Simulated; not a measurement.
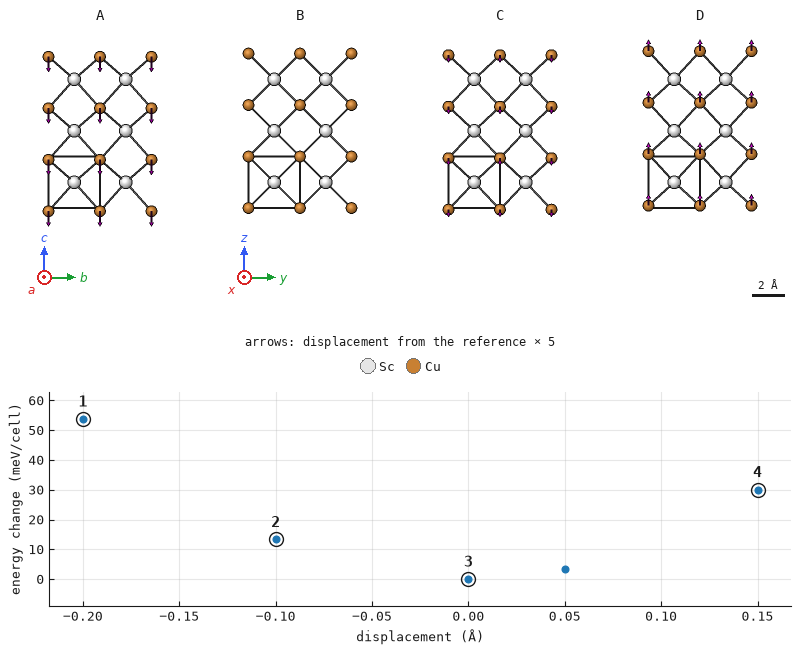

Energy scan for a crystal of ScCu (Pm-3m), in which the whole Cu sublattice is shifted rigidly, along Cartesian [0 0 1], all else fixed. The frames are shuffled; the numbered points of the plot belong to them. The picture is a ball-and-stick view of the cell of the calculation, repeated 3 × 2 × 3 with one cell outlined, seen along the a axis. Purple arrows: displacements from the reference.

Theory: DFT LDA, scalar-relativistic, plane waves, PAW. (plane-wave cutoff 420 eV; k-point mesh 14 × 14 × 14; occupations gaussian; smearing width 0.15 eV; no spin polarisation). Energies (free energies at the smearing named) are counted from the cell as listed in its source, which wasn't relaxed.

Q: Which frame belongs to which numbered point?

A: Point 1 is frame A (the displacement −0.20 Å, 53.8 meV/cell); 2 is frame C (the displacement −0.10 Å, 13.3 meV/cell); 3 is frame B (the displacement 0.00 Å, 0.0 meV/cell); 4 is frame D (the displacement 0.15 Å, 30.1 meV/cell). The lowest computed point lies at the displacement 0.00 Å (0.0 meV/cell). The curvature at zero is about 2.7 eV/Å² per cell. At the highest point the shortest interatomic distance is 2.71 Å, against 2.82 Å in the reference. The distortion takes the space group from Pm-3m to P4mm.

Run times: 5 of the runs behind this (LDA single point; inputs of 2 atoms) took 3.5 to 13 s of wall time each (median 9.6 s), on one thread (processor not recorded). The program was a development build.
